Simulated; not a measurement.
# Run report: Ga16O25, geometry relaxation (part 1 of 4)

Ga16O25 (defect cell, 41 atoms in the cell), computed with DFT PBE, scalar-relativistic, plane waves, PAW, spin-polarised.

The structure derives from an entry of the Crystallography Open Database. Figures and captions count atoms from 1; the log counts them from 0 in places.

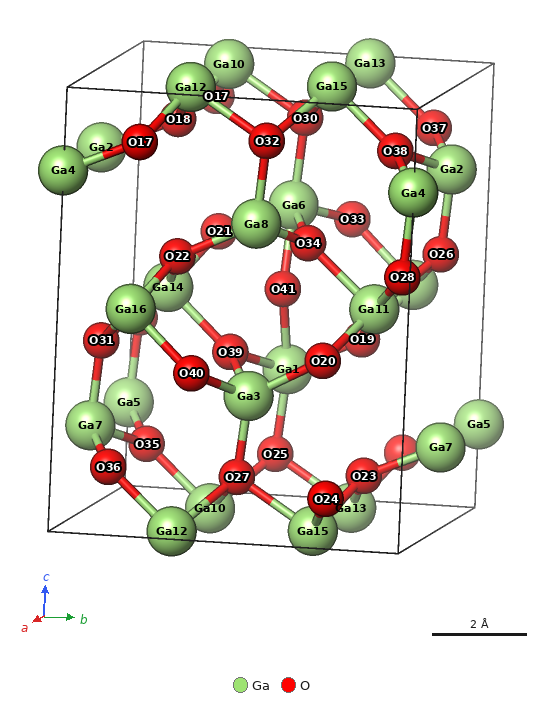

**Figure 1.** The structure as given in the input (ball-and-stick view of the cell of the calculation, seen slightly off an axis; atoms are numbered from 1 in the order of the input). An atom can appear more than once, as a periodic image.

**Summary**

```csv
quantity,value
outcome,converged
electrons treated,358
free energy,−74720.3354 eV
Fermi energy,9.190 eV
net moment of the cell,2.00 μB
integrated absolute moment,2.20 μB
final volume,417.69 Å³
largest force (length of the vector) at the end,0.030 eV/Å
hardware,"4 threads of Intel Xeon (Granite Rapids), 32 GiB of memory available, shared host"
wall time,2.2 min (CPU time 7.8 min)
peak memory,2.1 GiB
```

The k-point mesh is coarse for a cell of this size, so the results may not be converged.

**Input**
```yaml
crystal:
  lattice:
    - [0.0, -6.0742, -1.0e-06]
    - [4.721011, 1.51855, 5.630009]
    - [-7.492989, 1.51855, 5.630009]
  atoms:
    - { symbol: Ga, position: [0.1974237911, 0.4916426078, 0.3065472387], spin: 0.5 }
    - { symbol: Ga, position: [0.44865, 0.9878, 0.8068] }
    - { symbol: Ga, position: [0.6948015861, 0.4898214521, 0.297875197] }
    - { symbol: Ga, position: [0.94865, 0.9878, 0.8068] }
    - { symbol: Ga, position: [0.05135, 0.0122, 0.1932] }
    - { symbol: Ga, position: [0.3002815739, 0.5104422871, 0.6872855374], spin: 0.5 }
    - { symbol: Ga, position: [0.55135, 0.0122, 0.1932] }
    - { symbol: Ga, position: [0.7974125597, 0.5123557472, 0.6974477721] }
    - { symbol: Ga, position: [0.0853616403, 0.8151874938, 0.5007729743] }
    - { symbol: Ga, position: [0.328505, 0.31567, 0.99835] }
    - { symbol: Ga, position: [0.5798350009, 0.812616753, 0.4970212386] }
    - { symbol: Ga, position: [0.828505, 0.31567, 0.99835] }
    - { symbol: Ga, position: [0.171495, 0.68433, 0.00165] }
    - { symbol: Ga, position: [0.4293768725, 0.1909642894, 0.5006201352] }
    - { symbol: Ga, position: [0.671495, 0.68433, 0.00165] }
    - { symbol: Ga, position: [0.9139099439, 0.1900663876, 0.5015903561] }
    - { symbol: O, position: [0.02745, 0.2194, 0.8904] }
    - { symbol: O, position: [0.52745, 0.2194, 0.8904] }
    - { symbol: O, position: [0.2850326275, 0.7183524557, 0.3940428995] }
    - { symbol: O, position: [0.7888912347, 0.7166288619, 0.3978546793] }
    - { symbol: O, position: [0.2232287574, 0.2843380297, 0.6090188674] }
    - { symbol: O, position: [0.7183091343, 0.2750125124, 0.603519731] }
    - { symbol: O, position: [0.47255, 0.7806, 0.1096] }
    - { symbol: O, position: [0.97255, 0.7806, 0.1096] }
    - { symbol: O, position: [0.1408, 0.4549, 0.1083] }
    - { symbol: O, position: [0.3908, 0.9549, 0.6083] }
    - { symbol: O, position: [0.6408, 0.4549, 0.1083] }
    - { symbol: O, position: [0.8908, 0.9549, 0.6083] }
    - { symbol: O, position: [0.1092, 0.0451, 0.3917] }
    - { symbol: O, position: [0.3592, 0.5451, 0.8917] }
    - { symbol: O, position: [0.6092, 0.0451, 0.3917] }
    - { symbol: O, position: [0.8592, 0.5451, 0.8917] }
    - { symbol: O, position: [0.0641334101, 0.6294647706, 0.6371411282] }
    - { symbol: O, position: [0.5649760336, 0.6126283305, 0.6343460987], spin: 0.5 }
    - { symbol: O, position: [0.31415, 0.1242, 0.1324] }
    - { symbol: O, position: [0.81415, 0.1242, 0.1324] }
    - { symbol: O, position: [0.18585, 0.8758, 0.8676] }
    - { symbol: O, position: [0.68585, 0.8758, 0.8676] }
    - { symbol: O, position: [0.4378450242, 0.3778979453, 0.364721401], spin: 0.5 }
    - { symbol: O, position: [0.9329589367, 0.3747095732, 0.3676062651] }
    - { symbol: O, position: [0.3385290789, 0.4984195667, 0.5021269844], spin: 0.5 }
magnetization:
  spin_polarized: true
basis:
  ecutwfc: 420
  fft_grid_basis: typed
kpoints:
  mp_grid: { grid: [2, 2, 1] }
hamiltonian:
  xc: pbe
  pseudopotentials: { kind: paw }
scf:
  occupations: { method: gaussian, width: 0.05 }
output:
  forces: true
  stress: false
  eigenvalues: false
  bader: false
  write_density: false
  volumetric_format: npy
  populations: true
relax:
  adjacent_minimum: "off"
  max_steps: 30
  f_tol: 0.05
```

Command:
```bash
dft run input.yaml --threads 4 --pin off --max-ram 10240MiB --backend cpu --events-out ev --progress --plain --runs-dir out
```

**Output**
```
settings of this run that can trade accuracy for cost: output.eigenvalues: false. Do not mix this run's numbers with those of runs without the same settings; the input reference describes each key
Engine: dft, x86_64-unknown-linux-gnu
Pseudopotentials: kind: paw
Pseudopotential: Ga, paw, valence charge 13, recommended cutoff 420 eV (normal), Ga.paw
Pseudopotential: O, paw, valence charge 6, recommended cutoff 420 eV (normal), O.paw
Functional definition: PBE
  parameter kappa = 0.804
  parameter beta = 0.06672455060314922
  exchange = pbe_x(kappa = kappa, mu = beta*pi^2/3)
  correlation = pbe_c(beta = beta)
Crystal: 41 atoms, lattice volume = 417.692 Å³
Basis set: ecut = 420 eV, 8183 PW (Γ), exchange–correlation on 90×108×128 points (8 copies of the dense FFT grid, shifted against one another)
Bands: 222, of which v1, the nominal top of the filled ones, is band 179 counted from 1 (178 counted from 0)
Symmetry: 1 space group operations
Space group: P1 (ITA 1), of the structure as read, at distance tolerance 7.5e-5 Å
Magnetic group: BNS 1.1 (UNI 1), of the structure as read, at distance tolerance 7.5e-5 Å
k-points: 4
Non-local potential: Ga, projectors of the file, l = 0: 2, l = 1: 2, l = 2: 3, l = 3: 1
Non-local potential: O, projectors of the file, l = 0: 2, l = 1: 2, l = 2: 1
PAW form: soft (Blöchl's): semilocal exchange-correlation on the pseudo side does not see the compensation charge
PAW one-centre angular grid: Ga, 590 points (default); XC on 64 Gauss nodes
PAW one-centre angular grid: O, 110 points (default); XC on 64 Gauss nodes
Initial density: superposition of atomic densities (chi_scale 0.1, normalization cell, long waves kept (reshape's long-wave potential 0.38 eV rms))
Starting moments: Σ|m| = 2.5 μB on 5 of 41 sites
Initial wavefunctions: pseudopotential atomic-orbital guess
Functional: x = pbe(κ = 0.804, μ = 0.2195149727645171), c = pbe(β = 0.06672455060314922)
SCF iter   1: F=—  HF=-74726.330333 eV  |F-HF|=—  |Δ(HF+E_count)|=         —  Δρ=6.74e-2 (↑5.57e-2 ↓6.74e-2)  dr2=3.43e1  dr2_m=1.58e0  M=1.501 μB ∫|m|=1.583 μB  β_m=0.30  ethr=3.10e-3  ⟨swp⟩=5.2  Hψ=5979  notcnv=0  defer=56
preconditioner: auto → Resta (q_TF=auto, 2.659 Å⁻¹)  ε∞=4.3  [insulator: Δε(μ)=0.130 eV  Ē_g=18.967 eV  σ=0.050 eV  W_gap=0.93  n_scr=128 (ndim 8)  ℏωp=34.4 eV  f_vac=0.000  D(μ)=1.23/eV (n_scr^D=2)  ε∞_Penn≈4.3]
spin=Collinear: Resta preconditioning applied to the charge; magnetization (m = ρ↑ − ρ↓) channel mixes plain (no charge-response kernel on spin).
SCF iter   2: F=—  HF=-74719.566251 eV  |F-HF|=—  |Δ(HF+E_count)|=    6.76e0  Δρ=4.24e-2 (↑3.86e-2 ↓4.24e-2)  dr2=1.18e1  dr2_m=1.05e0  M=2.000 μB ∫|m|=2.057 μB  β_m=0.30  ethr=3.10e-3  ⟨swp⟩=3.0  Hψ=3529  notcnv=0  defer=286
SCF iter   3: F=—  HF=-74716.410991 eV  |F-HF|=—  |Δ(HF+E_count)|=    3.16e0  Δρ=2.40e-2 (↑1.79e-2 ↓2.40e-2)  dr2=2.73e0  dr2_m=7.14e-1  M=2.335 μB ∫|m|=2.369 μB  β_m=0.30  ethr=3.10e-3  ⟨swp⟩=3.0  Hψ=3545  notcnv=0  defer=279
SCF iter   4: F=—  HF=-74715.794043 eV  |F-HF|=—  |Δ(HF+E_count)|=   6.17e-1  Δρ=1.13e-2 (↑1.12e-2 ↓1.13e-2)  dr2=5.31e-1  dr2_m=2.62e-1  M=2.000 μB ∫|m|=2.063 μB  β_m=0.30  ethr=7.63e-4  ⟨swp⟩=3.6  Hψ=2707  notcnv=0  defer=279
SCF iter   5: F=—  HF=-74715.737986 eV  |F-HF|=—  |Δ(HF+E_count)|=   5.61e-2  Δρ=6.95e-3 (↑6.95e-3 ↓6.66e-3)  dr2=9.39e-2  dr2_m=1.42e-1  M=2.007 μB ∫|m|=2.072 μB  β_m=0.30  ethr=1.48e-4  ⟨swp⟩=2.4  Hψ=3380  notcnv=0  defer=276
SCF iter   6: F=—  HF=-74715.802486 eV  |F-HF|=—  |Δ(HF+E_count)|=   6.45e-2  Δρ=5.67e-3 (↑5.04e-3 ↓5.67e-3)  dr2=5.42e-2  dr2_m=8.83e-2  M=2.002 μB ∫|m|=2.074 μB  β_m=0.30  ethr=2.62e-5  ⟨swp⟩=2.0  Hψ=2890  notcnv=0  defer=276
Mixer restart at iter 6: flushing history
spin-set hold released at iteration 6 (site moments contracting): the magnetisation degrees of freedom join the quasi-Newton model from the next iteration; the mixer history was flushed
SCF iter   7: F=—  HF=-74715.828262 eV  |F-HF|=—  |Δ(HF+E_count)|=   2.58e-2  Δρ=3.86e-3 (↑3.83e-3 ↓3.86e-3)  dr2=2.32e-2  dr2_m=4.66e-2  M=2.008 μB ∫|m|=2.081 μB  β_m=0.61  ethr=1.51e-5  ⟨swp⟩=2.0  Hψ=2265  notcnv=0  defer=276
SCF iter   8: F=—  HF=-74715.876218 eV  |F-HF|=—  |Δ(HF+E_count)|=   4.80e-2  Δρ=5.68e-3 (↑1.36e-3 ↓5.68e-3)  dr2=1.19e-1  dr2_m=2.79e-2  M=2.005 μB ∫|m|=2.093 μB  β_m=0.61  ethr=6.48e-6  ⟨swp⟩=2.0  Hψ=3070  notcnv=0  defer=276
SCF iter   9: F=—  HF=-74715.870607 eV  |F-HF|=—  |Δ(HF+E_count)|=   5.61e-3  Δρ=8.91e-4 (↑3.42e-4 ↓8.91e-4)  dr2=1.85e-3  dr2_m=9.98e-4  M=2.019 μB ∫|m|=2.106 μB  β_m=0.80  ethr=6.48e-6  ⟨swp⟩=2.0  Hψ=3304  notcnv=0  defer=276
SCF iter  10: F=—  HF=-74715.871980 eV  |F-HF|=—  |Δ(HF+E_count)|=   1.37e-3  Δρ=6.81e-4 (↑2.27e-4 ↓6.81e-4)  dr2=2.81e-3  dr2_m=3.01e-4  M=2.003 μB ∫|m|=2.097 μB  β_m=0.80  ethr=5.16e-7  ⟨swp⟩=2.5  Hψ=2938  notcnv=0  defer=276
SCF iter  11: F=—  HF=-74715.871574 eV  |F-HF|=—  |Δ(HF+E_count)|=   4.06e-4  Δρ=2.18e-4 (↑6.58e-5 ↓2.18e-4)  dr2=2.09e-4  dr2_m=4.59e-5  M=2.010 μB ∫|m|=2.101 μB  β_m=0.89  ethr=5.16e-7  ⟨swp⟩=2.0  Hψ=2934  notcnv=0  defer=276
SCF iter  12: F=-74715.871546 eV  HF=-74715.871577 eV  |F-HF|=3.04e-5  |Δ(HF+E_count)|=   2.87e-6  Δρ=7.23e-5 (↑4.10e-5 ↓7.23e-5)  dr2=3.75e-5  dr2_m=2.77e-6  M=2.011 μB ∫|m|=2.101 μB  ethr=1.75e-8  ⟨swp⟩=2.0  Hψ=5249  notcnv=0
SCF 1 converged in 12 iterations: F = -74715.871546 eV  dr2 = 3.75e-5
  greatest PAW one-centre occupation: 0.998 electrons in one spin orbital (limit 2), on the Ga atom at site 5 (counted from 0), in its partial waves of l = 2
relax step   1: F+E_penalty+E_count = -74715.87154617 eV  Δ(F+E_penalty+E_count) = +0.000e0 eV  max|allowed force component| = 4.938e0 eV/Å  Δτ_max = 0.0000 Å  (12 SCF iters, dr2 threshold 6.25e-5 eV, accepted)
Initial density: handed on by an earlier stage of this run
Starting moments: Σ|m| = 2.5 μB on 5 of 41 sites; this step starts from the density that it was given
Initial wavefunctions: those handed on with the density
iter 1 solved again at ethr=1.17e-4 eV; its pass at ethr=3.10e-3 eV (dr2=4.18e-1 eV) is discarded
SCF iter   1: F=—  HF=-74718.805959 eV  |F-HF|=—  |Δ(HF+E_count)|=         —  Δρ=1.12e-2 (↑9.11e-3 ↓1.12e-2)  dr2=4.14e-1  dr2_m=1.71e-1  M=2.000 μB ∫|m|=2.129 μB  β_m=0.30  ethr=1.17e-4  ⟨swp⟩=1.0  Hψ=6377  notcnv=0  defer=264
preconditioner: auto → Resta (q_TF=auto, 2.659 Å⁻¹)  ε∞=4.7  [insulator: Δε(μ)=0.377 eV  Ē_g=17.858 eV  σ=0.050 eV  W_gap=1.00  n_scr=128 (ndim 8)  ℏωp=34.4 eV  f_vac=0.011  D(μ)=0.00/eV (n_scr^D=0)  ε∞_Penn≈4.7]
spin=Collinear: Resta preconditioning applied to the charge; magnetization (m = ρ↑ − ρ↓) channel mixes plain (no charge-response kernel on spin).
SCF iter   2: F=—  HF=-74718.827508 eV  |F-HF|=—  |Δ(HF+E_count)|=   2.15e-2  Δρ=7.06e-3 (↑6.42e-3 ↓7.06e-3)  dr2=1.38e-1  dr2_m=8.24e-2  M=2.000 μB ∫|m|=2.129 μB  β_m=0.50  ethr=1.16e-4  ⟨swp⟩=2.0  Hψ=2363  notcnv=0  defer=264
SCF iter   3: F=—  HF=-74718.886826 eV  |F-HF|=—  |Δ(HF+E_count)|=   5.93e-2  Δρ=4.19e-3 (↑2.31e-3 ↓4.19e-3)  dr2=7.81e-2  dr2_m=2.01e-2  M=2.000 μB ∫|m|=2.132 μB  β_m=0.49  ethr=3.85e-5  ⟨swp⟩=2.0  Hψ=2990  notcnv=0  defer=264
SCF iter   4: F=—  HF=-74718.890044 eV  |F-HF|=—  |Δ(HF+E_count)|=   3.22e-3  Δρ=6.22e-4 (↑6.22e-4 ↓6.17e-4)  dr2=4.31e-3  dr2_m=4.65e-4  M=2.000 μB ∫|m|=2.135 μB  β_m=0.55  ethr=2.18e-5  ⟨swp⟩=2.0  Hψ=3096  notcnv=0  defer=264
SCF iter   5: F=—  HF=-74718.890429 eV  |F-HF|=—  |Δ(HF+E_count)|=   3.85e-4  Δρ=4.25e-4 (↑2.23e-4 ↓4.25e-4)  dr2=1.57e-3  dr2_m=1.52e-4  M=2.000 μB ∫|m|=2.136 μB  β_m=0.65  ethr=1.20e-6  ⟨swp⟩=2.0  Hψ=3270  notcnv=0  defer=276
SCF iter   6: F=—  HF=-74718.890386 eV  |F-HF|=—  |Δ(HF+E_count)|=   4.27e-5  Δρ=2.20e-4 (↑1.36e-4 ↓2.20e-4)  dr2=4.43e-4  dr2_m=1.98e-5  M=2.000 μB ∫|m|=2.137 μB  β_m=0.59  ethr=4.37e-7  ⟨swp⟩=2.0  Hψ=2923  notcnv=0  defer=276
SCF iter   7: F=-74718.890345 eV  HF=-74718.890340 eV  |F-HF|=5.07e-6  |Δ(HF+E_count)|=   4.66e-5  Δρ=6.78e-5 (↑4.34e-5 ↓6.78e-5)  dr2=3.60e-5  dr2_m=3.96e-6  M=2.000 μB ∫|m|=2.137 μB  ethr=2.79e-8  ⟨swp⟩=2.0  Hψ=5308  notcnv=0
SCF 2 converged in 7 iterations: F = -74718.890345 eV  dr2 = 3.60e-5
  greatest PAW one-centre occupation: 0.998 electrons in one spin orbital (limit 2), on the Ga atom at site 11 (counted from 0), in its partial waves of l = 2
relax step   2: F+E_penalty+E_count = -74718.89034467 eV  Δ(F+E_penalty+E_count) = -3.019e0 eV  max|allowed force component| = 2.117e0 eV/Å  Δτ_max = 0.1952 Å  (7 SCF iters, dr2 threshold 1.00e-4 eV, accepted)
[... from here on the SCF iterations and repeated set-up lines of each step are left out, up to the last step ...]
SCF 3 converged in 7 iterations: F = -74719.843898 eV  dr2 = 4.20e-5
relax step   3: F+E_penalty+E_count = -74719.84389776 eV  Δ(F+E_penalty+E_count) = -9.536e-1 eV  max|allowed force component| = 6.639e-1 eV/Å  Δτ_max = 0.2000 Å  (7 SCF iters, dr2 threshold 1.00e-4 eV, accepted)
SCF 4 converged in 7 iterations: F = -74720.042663 eV  dr2 = 1.50e-5
relax step   4: F+E_penalty+E_count = -74720.04266263 eV  Δ(F+E_penalty+E_count) = -1.988e-1 eV  max|allowed force component| = 4.654e-1 eV/Å  Δτ_max = 0.2000 Å  (7 SCF iters, dr2 threshold 4.33e-5 eV, accepted)
SCF 5 converged in 7 iterations: F = -74720.134556 eV  dr2 = 1.09e-5
relax step   5: F+E_penalty+E_count = -74720.13455567 eV  Δ(F+E_penalty+E_count) = -9.189e-2 eV  max|allowed force component| = 4.972e-1 eV/Å  Δτ_max = 0.1815 Å  (7 SCF iters, dr2 threshold 2.13e-5 eV, accepted)
SCF 6 converged in 7 iterations: F = -74720.285939 eV  dr2 = 2.11e-5
relax step   6: F+E_penalty+E_count = -74720.28593888 eV  Δ(F+E_penalty+E_count) = -1.514e-1 eV  max|allowed force component| = 3.788e-1 eV/Å  Δτ_max = 0.2000 Å  (7 SCF iters, dr2 threshold 1.00e-4 eV, accepted)
SCF 7 converged in 7 iterations: F = -74720.273562 eV  dr2 = 1.92e-5
relax step   7: F+E_penalty+E_count = -74720.27356238 eV  Δ(F+E_penalty+E_count) = +1.238e-2 eV  max|allowed force component| = 3.690e-1 eV/Å  Δτ_max = 0.2000 Å  (7 SCF iters, dr2 threshold 8.33e-5 eV, rejected (line search))
SCF 8 converged in 11 iterations: F = -74720.324352 eV  dr2 = 1.31e-8
relax step   8: F+E_penalty+E_count = -74720.32435234 eV  Δ(F+E_penalty+E_count) = -3.841e-2 eV  max|allowed force component| = 1.402e-1 eV/Å  Δτ_max = 0.1000 Å  (11 SCF iters, accepted)
SCF 9 converged in 8 iterations: F = -74720.274287 eV  dr2 = 2.61e-6
relax step   9: F+E_penalty+E_count = -74720.27428699 eV  Δ(F+E_penalty+E_count) = +5.007e-2 eV  max|allowed force component| = 7.356e-1 eV/Å  Δτ_max = 0.1000 Å  (8 SCF iters, dr2 threshold 2.69e-6 eV, rejected (line search))
SCF 10 converged in 11 iterations: F = -74720.330504 eV  dr2 = 3.03e-8
relax step  10: F+E_penalty+E_count = -74720.33050412 eV  Δ(F+E_penalty+E_count) = -6.152e-3 eV  max|allowed force component| = 9.291e-2 eV/Å  Δτ_max = 0.0326 Å  (11 SCF iters, accepted)
SCF 11 converged in 9 iterations: F = -74720.334103 eV  dr2 = 3.84e-8
relax step  11: F+E_penalty+E_count = -74720.33410318 eV  Δ(F+E_penalty+E_count) = -3.599e-3 eV  max|allowed force component| = 7.777e-2 eV/Å  Δτ_max = 0.0500 Å  (9 SCF iters, accepted)
SCF 12 converged in 6 iterations: F = -74720.335406 eV  dr2 = 1.41e-6
relax step  12: F+E_penalty+E_count = -74720.33540582 eV  Δ(F+E_penalty+E_count) = -1.303e-3 eV  max|allowed force component| = 1.939e-2 eV/Å  Δτ_max = 0.0143 Å  (6 SCF iters, dr2 threshold 2.66e-6 eV, accepted)
iter 1 solved again at ethr=3.95e-10 eV; its pass at ethr=3.10e-3 eV (dr2=1.41e-6 eV) is discarded
SCF iter   1: F=—  HF=-74720.335407 eV  |F-HF|=—  |Δ(HF+E_count)|=         —  Δρ=1.27e-5 (↑5.69e-6 ↓1.27e-5)  dr2=1.41e-6  dr2_m=8.30e-8  M=2.000 μB ∫|m|=2.202 μB  β_m=0.30  ethr=3.95e-10  ⟨swp⟩=1.0  Hψ=4160  notcnv=0  defer=300
preconditioner: auto → Resta (q_TF=auto, 2.659 Å⁻¹)  ε∞=4.7  [insulator: Δε(μ)=0.866 eV  Ē_g=17.800 eV  σ=0.050 eV  W_gap=1.00  n_scr=128 (ndim 8)  ℏωp=34.4 eV  f_vac=0.009  D(μ)=0.00/eV (n_scr^D=0)  ε∞_Penn≈4.7]
spin=Collinear: Resta preconditioning applied to the charge; magnetization (m = ρ↑ − ρ↓) channel mixes plain (no charge-response kernel on spin).
SCF iter   2: F=—  HF=-74720.335407 eV  |F-HF|=—  |Δ(HF+E_count)|=   1.04e-7  Δρ=3.45e-6 (↑3.27e-6 ↓3.45e-6)  dr2=1.96e-7  dr2_m=5.08e-9  M=2.000 μB ∫|m|=2.202 μB  β_m=0.33  ethr=3.94e-10  ⟨swp⟩=2.0  Hψ=2812  notcnv=0  defer=300
SCF iter   3: F=—  HF=-74720.335407 eV  |F-HF|=—  |Δ(HF+E_count)|=   3.50e-8  Δρ=2.61e-6 (↑2.45e-6 ↓2.61e-6)  dr2=1.18e-7  dr2_m=2.97e-9  M=2.000 μB ∫|m|=2.202 μB  β_m=0.66  ethr=2.79e-11  ⟨swp⟩=3.0  Hψ=3836  notcnv=0
SCF iter   4: F=-74720.335407 eV  HF=-74720.335407 eV  |F-HF|=1.45e-8  |Δ(HF+E_count)|=   5.87e-8  Δρ=1.48e-6 (↑7.81e-7 ↓1.48e-6)  dr2=1.97e-8  dr2_m=8.10e-10  M=2.000 μB ∫|m|=2.202 μB  ethr=2.79e-11  ⟨swp⟩=3.0  Hψ=4672  notcnv=0
SCF 13 converged in 4 iterations: F = -74720.335407 eV  dr2 = 1.97e-8
relax step  13: F+E_penalty+E_count = -74720.33540672 eV  Δ(F+E_penalty+E_count) = -9.061e-7 eV  max|allowed force component| = 1.973e-2 eV/Å  Δτ_max = 0.0000 Å  (4 SCF iters, accepted)
```

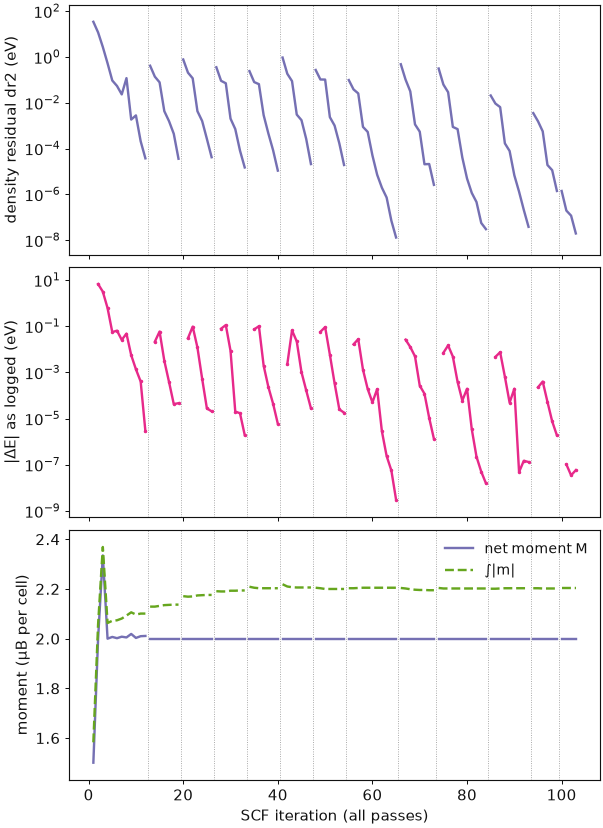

**Figure 2.** Convergence of the self-consistent field: density residual dr2, size of the energy change and magnetic moment against the SCF iteration. The dotted lines part the SCF passes of the relaxation: geometry steps, rejected trials and re-solves on a re-selected basis. The 13 passes take 4 to 12 iterations each, 103 in all. The net moment goes from 1.5 to 2.0 μB per cell.
